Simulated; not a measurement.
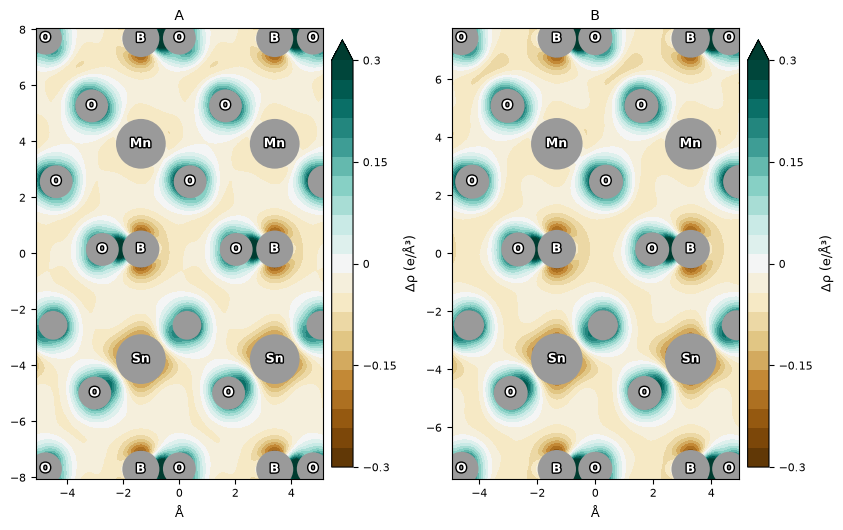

MnSnB₂O₆: deformation density on the (010) plane of the conventional cell at two volumes, with the same fractional coordinates and one colour scale. Grey discs cover the cores. Panel B has 90 % of the volume of panel A.

Space group R-3; spin-polarised.

Theory: DFT r2SCAN, scalar-relativistic, plane waves, PAW.

### What changes between the database cell and the scaled one?

The pressure is 0 GPa in A and 28 GPa in B.
- Bader charges in A: Mn +1.59, Sn +2.66, B +2.42 and O −1.52 e; in B: Mn +1.58, Sn +2.72, B +2.44 and O −1.53 e.
- The rearranged charge is 0.31 e an atom in A and 0.31 e in B.
- The net moment is 5.00 μB a cell in A and 5.00 μB in B.
- The scaled cell isn't relaxed: forces reach 1.6 eV/Å.

Time and hardware: two timed runs behind this (inputs of 10 atoms) took 3.5 min of wall time each, on 2 threads of Intel Xeon at 2.5 GHz (Skylake/Cascade Lake). The hosts were shared, so the times are rough. The program was a development build.
